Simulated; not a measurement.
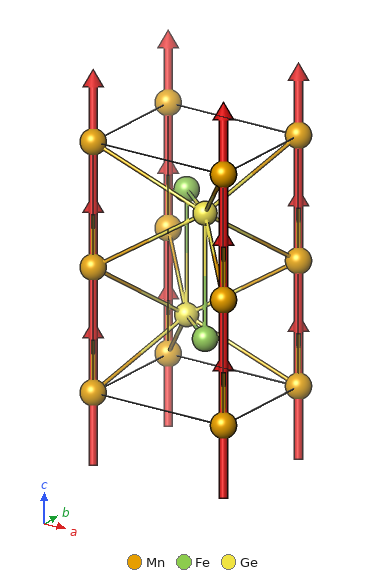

Figure: ball-and-stick view slightly off an axis. The edges of the simulation cell are marked. Arrows are the site magnetic moments above 0.25 μB; longer means larger, and red and blue are up and down (without spin-orbit coupling the axis itself is arbitrary).

This is the state reached for MnFeGe. All computed values are from the program, DFT PBE, scalar-relativistic, plane waves, PAW. Settings: E_cut = 420 eV, the zone sampled with 12×12×8 points, Gaussian smearing of 0.1 eV, collinear spins.

**Classify the order and state the moments.**

Ferromagnetic (within this cell). Site moments: 2 Mn +2.5 μB. The net spin moment of the whole cell is 5.4 μB, including what lies between the atoms and on sites without an arrow.

The starting point was a structure listed in the Materials Project. It was relaxed at fixed volume with DFT PBE, scalar-relativistic, plane waves, PAW.

At this level of theory the cell isn't at rest (stretched, at -5 GPa), so its distances can differ from those at equilibrium, the more so the softer the solid, and its magnetic state may change on relaxation.

Run time: the PBE fixed-volume relaxation behind this (6 atoms in its input) took 2.3 min of wall time on one thread of Intel Xeon 6975P-C (Granite Rapids), with a peak memory of 0.92 GiB. The host was shared, so the time is rough. The program was a development build.
